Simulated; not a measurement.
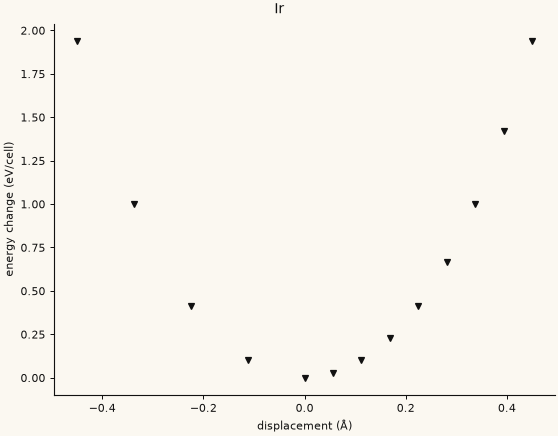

Plotted: energy change against displacement for Ir, space group Fm-3m (No. 225).

Structure:
```yaml
crystal:
  lattice:
    - [-3.83940, 3.83940, 0.00000]
    - [-3.83940, 0.00000, 3.83940]
    - [0.00000, 3.83940, 3.83940]
  atoms:
    - { symbol: Ir, position: [0.00000, 0.00000, 0.00000] }
    - { symbol: Ir, position: [0.50000, 0.00000, 0.00000] }
    - { symbol: Ir, position: [0.00000, 0.50000, 0.00000] }
    - { symbol: Ir, position: [0.00000, 0.00000, 0.50000] }
    - { symbol: Ir, position: [0.50000, 0.50000, 0.00000] }
    - { symbol: Ir, position: [0.50000, 0.00000, 0.50000] }
    - { symbol: Ir, position: [0.00000, 0.50000, 0.50000] }
    - { symbol: Ir, position: [0.50000, 0.50000, 0.50000] }
```

Method: one atom of a crystal moved along a line, all else fixed, by plane-wave density functional theory with PAW datasets, free energies less that of the undisturbed cell; scalar-relativistic. Level: PBE, no spin polarisation.

wave cutoff 420 eV; k mesh 12×12×12; occupations Gaussian; smearing width 0.15 eV; k shift (0, 0, 0) (mesh steps); start as given; moved atom 1; direction (0.7071, −0.7071, 0) (Cartesian unit vector).

The points at displacement −0.3375, −0.1125, 0.225 and 0.45 follow from computed ones by symmetry.

Q: Is the given structure stable along this path?

A: Yes: the energy rises on both sides of the starting structure, which is therefore a minimum along this path.

Q: What does the calculation give for the harmonic force constant k (E = k x²/2 near the start)?

A: 15.5 eV/Å².

Limits of the calculation: reference crystal is not relaxed.

Run times: 9 of the runs behind this (PBE single point; inputs of 8 atoms) needed 13 to 82 s of wall time each (median 53 s), on 2 threads of Arm Neoverse V2 or Intel Xeon Platinum 8488C (Sapphire Rapids). Launch command: `dft run input.yaml --threads 2 --pin off --max-ram 5120MiB --backend cpu --events-out ev --progress --plain --runs-dir out`. The hosts were shared with other jobs. The program was a development build.
